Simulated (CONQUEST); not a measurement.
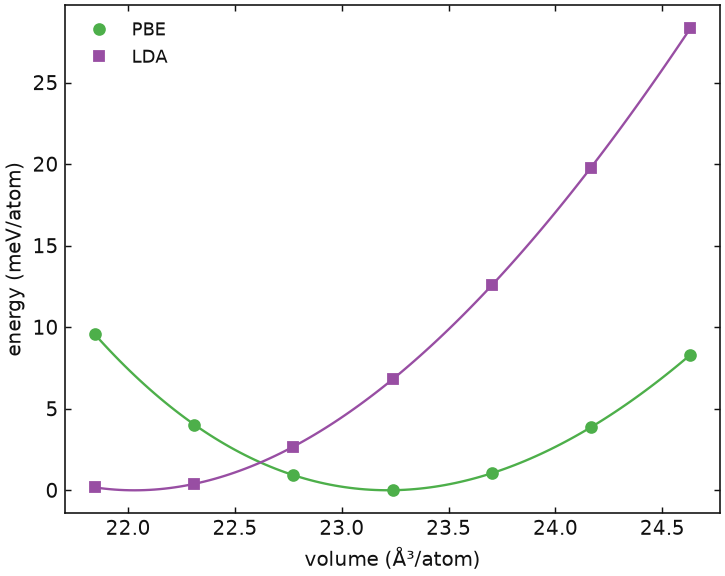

The picture above shows the energy against volume, with one curve for each functional, for Mg (space group P6_3/mmc).

Calculation (CONQUEST 1.3): DFT in numerical atomic orbitals with pseudopotentials, no spin polarisation; energies at scaled volumes of the given cell, shape and fractions fixed, counted from the fit's minimum, third-order Birch-Murnaghan fit. All runs: no spin polarisation.

```
       setting        value
        k mesh        8×5×5
   occupations  Fermi–Dirac
smearing width      0.05 eV
```

Settings that differ: PBE: potentials PseudoDojo-NC-PBE; LDA: potentials PseudoDojo-NC-LDA.

Give the values behind the plot as a table.

PBE:
```tsv
volume (Å³/atom)	energy (meV/atom)
21.84	9.58
22.31	4.02
22.77	0.94
23.24	0.02
23.70	1.04
24.17	3.85
24.63	8.32
```

LDA:
```tsv
volume (Å³/atom)	energy (meV/atom)
21.84	0.19
22.31	0.37
22.77	2.68
23.24	6.82
23.70	12.56
24.17	19.78
24.63	28.33
```

Note: the atomic fractions, and in a volume scan the shape, are frozen while scaling, which makes layered, chain and framework solids too stiff.

Wall time of the runs: LDA equation of state, 3.7 min; PBE equation of state, 4 min. They ran on one thread of Intel Xeon Platinum 8488C (Sapphire Rapids). Each time covers all that its run computed. The hosts were shared with other jobs.
